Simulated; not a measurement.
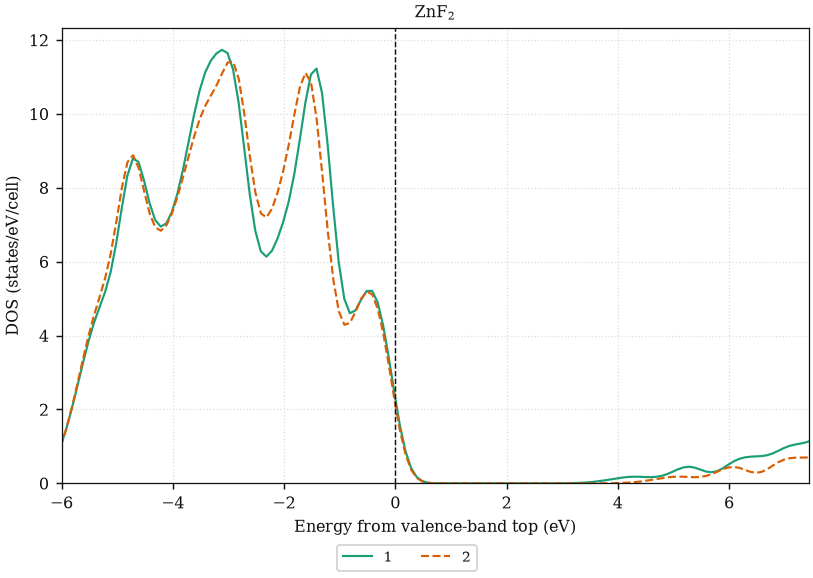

Total densities of states of rutile-type ZnF2, space group P4_2/mnm, 6 atoms in the cell (a = 4.705 Å, c = 3.134 Å (tetragonal axes)), by two methods on the same cell. The DOS curves are built from the levels of the k mesh with Gaussians 0.55 eV wide, which also blur the band edges; ripples of that width can come from the mesh. Each is counted from its own valence-band top.

> Which curve is which? The methods: r2SCAN, PBEsol (LAPW).

1 is PBEsol (LAPW); 2 is r2SCAN. PBEsol (LAPW) gives a gap of 3.43 eV and r2SCAN gives a gap of 4.25 eV.

Settings. PBEsol (LAPW): all-electron LAPW, no spin polarisation, no spin-orbit coupling, 6×6×9 k mesh, Fermi-Dirac smearing of 0.05 eV. r2SCAN: built-in PAW, no spin polarisation, no spin-orbit coupling, 6×6×9 k mesh, 500 eV cutoff, Fermi-Dirac smearing of 0.05 eV.

Gaps are the smallest over all k points computed. The two runs differ in basis as well. LDA, GGA and most meta-GGA functionals understate gaps. r2SCAN: the PAW data sets were made with another functional.

Wall times with 6 atoms in the input: r2SCAN band structure, 18 s on 2 threads of Intel Xeon at 2.7 GHz; PBEsol band structure, 30 s on 4 threads of Arm Neoverse V1. Each time covers all that its run computed. The hosts were shared, and the program was a development build.
